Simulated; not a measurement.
# Se: what the fields show

The calculation's input:

```
crystal:
  lattice:
    - [4.8681583976, 0.0, 0.0]
    - [0.0, 7.90932954, 0.0]
    - [0.0, 0.0, 2.7402019956]
  atoms:
    - { symbol: Se, position: [0.6740806, 0.40104581, 0.2638364] }
    - { symbol: Se, position: [0.8259194, 0.90104581, 0.7361636] }
    - { symbol: Se, position: [0.3259194, 0.59895419, 0.2638364] }
    - { symbol: Se, position: [0.1740806, 0.09895419, 0.7361636] }
basis:
  ecutwfc: 420
kpoints:
  mp_grid: { grid: [10, 6, 16] }
hamiltonian:
  xc: pbe
scf:
  occupations: { method: gaussian, width: 0.1 }
output:
  forces: true
  stress: true
  eigenvalues: true
  write_density: true
  write_potential: true
  elf: true
  volumetric_format: npy
relax:
  adjacent_minimum: "off"
  f_tol: 0.005
  max_steps: 80
  cell: { stress_tol: 0.05 }
```

Command:

```sh
dft run input.yaml --threads 2 --pin off --max-ram 5120MiB --backend cpu --events-out ev --progress --plain --runs-dir out
```

Below, planes, directions and counts refer to the conventional cell (a = 4.53 Å, b = 8.57 Å, c = 2.74 Å, α = 90.00°, β = 90.00°, γ = 90.00°).

The fields are those of the relaxed geometry.

Space group Pbam; a cell that goes back to a database of computed crystals (as listed there, or changed since), not necessarily the ambient phase.

Level of theory: DFT PBE, scalar-relativistic, plane waves, PAW.

In a PAW calculation such maps are meaningful between the atoms, not at the nuclei.

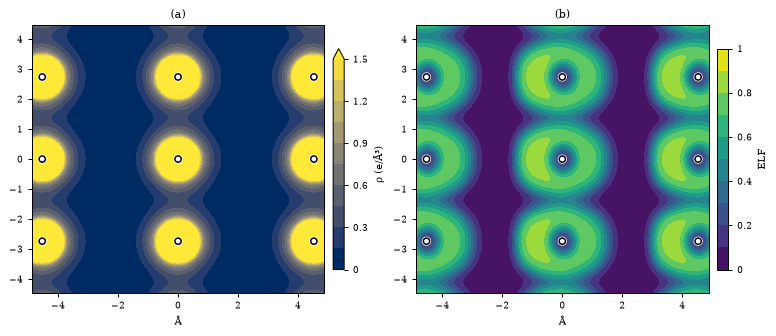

Figure 1. (a) valence electron density; (b) ELF on the (010) plane of the conventional cell. Circles mark the nuclei in the plane (Se).

> Read the bonding off the picture.

Atoms in the plane: Se. Se–Se (2.74 Å): the density is about 0.35 e/Å³ at the midpoint; the ELF is about 0.45 at the midpoint. Between the atoms the lowest density in this plane is 0.01 e/Å³. The ELF also peaks beside Se, away from the bonds: lone-pair regions.

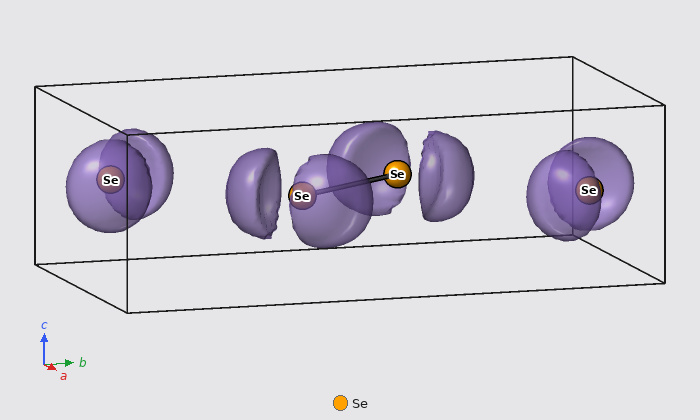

Figure 2. Isosurface of the electron localisation function at 0.8 (purple), seen slightly off an axis. Core shells and regions of very low density are left out. Sticks mark near contacts.

> Identify the bonds, lone pairs and shells in this picture.

The surface consists of eight lobes on Se, pointing away from the bonds (lone pairs), counted in one cell of 4 atoms. Any copies at cell faces, edges or corners count once. Along the contacts the grid gives the following. Se–Se (2.40 Å): the ELF peaks at about 0.70 between the atoms.

> Does the calculation make it a metal, or give it a gap?

It is metallic or semimetallic at this level of theory: no gap opens.

Timing: a run of the PBE cell relaxation behind this (4 atoms in its input) took 14 min on 2 threads of Arm Neoverse V1. The host was shared, and the program was a development build.
